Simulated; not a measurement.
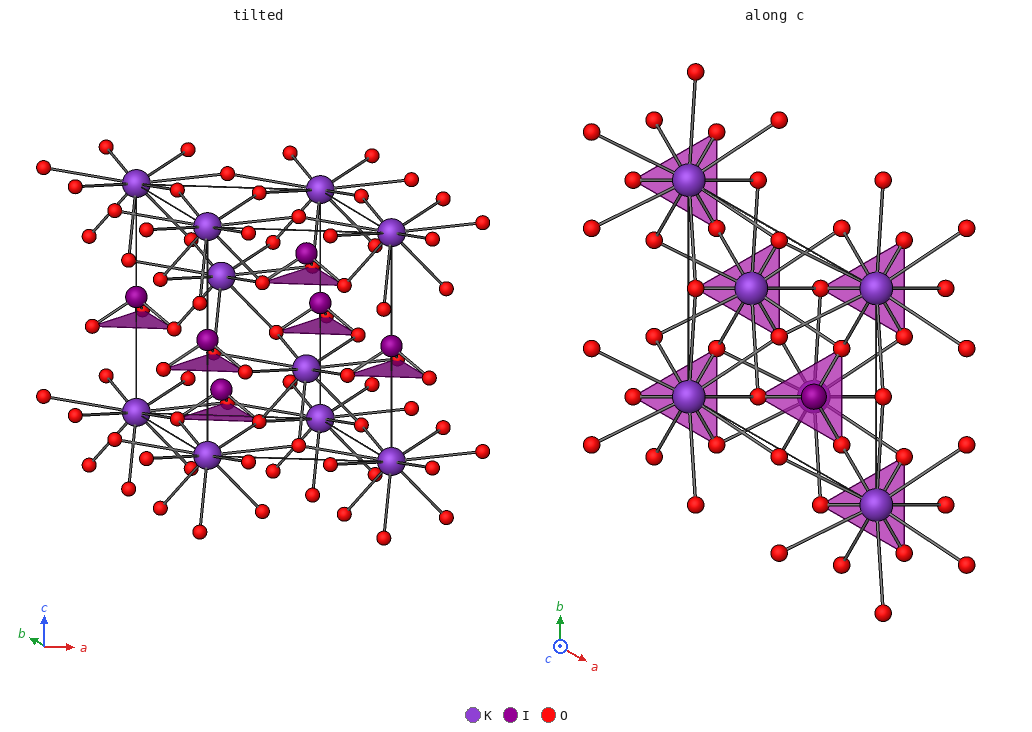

Polyhedral drawing of the structure, looking slightly off an axis and along the c axis. One conventional unit cell is framed, with atoms on its boundary repeated. A few atoms beyond the faces are included.

KIO3, space group R3m (No. 160), a = 6.239 Å, b = 6.239 Å, c = 7.950 Å, α = 90.00°, β = 90.00°, γ = 120.00°. The starting point was a structure as deposited in the Crystallography Open Database. Earlier steps of the study, as a rule a relaxation of our own, may have changed the cell and positions, so they can lie some per cent off the listed ones. It went into a calculation with the program.

This one geometry was computed with an electronic-structure code (DFT, plane waves, PAW) at three levels of theory: PBE, HSE06 and r2SCAN. It was relaxed beforehand with r2SCAN.

### Which level gives the highest pressure at this volume, and what does that say about its equilibrium volume?

Highest: PBE (3.5 GPa), which points to the largest equilibrium volume. Lowest, with the smallest volume: HSE06 (-0.9 GPa). Levels within 0.5 GPa of each other can't be told apart.

### How does the band gap change with the level of theory?

PBE: a gap of 2.60 eV, direct; r2SCAN: a gap of 2.93 eV, direct; HSE06: a gap of 3.64 eV, direct.

### Collect the results in a table.

| level | cutoff (eV) | k-mesh of the run's cell | gap (eV) | pressure (GPa) |
| --- | --- | --- | --- | --- |
| PBE | 420 | 6×6×6 | 2.60 | 3.5 |
| HSE06 | 420 | 4×4×4 | 3.64 | -0.9 |
| r2SCAN | 500 | 6×6×6 | 2.93 | 0.0 |

Gaps are taken on the k-mesh or band path of each run.

Wall time of the runs with 5 atoms in the input: PBE single point, 4.5 s; r2SCAN single point, 12 s; HSE06 single point, 89 s. They ran on 4 threads of Arm Neoverse N1. Launch command: `dft run input.yaml --threads 4 --pin off --max-ram 4608MiB --backend cpu --events-out ev --progress --plain --runs-dir out`. Each time covers all that its run computed. The hosts were shared, and the program was a development build.
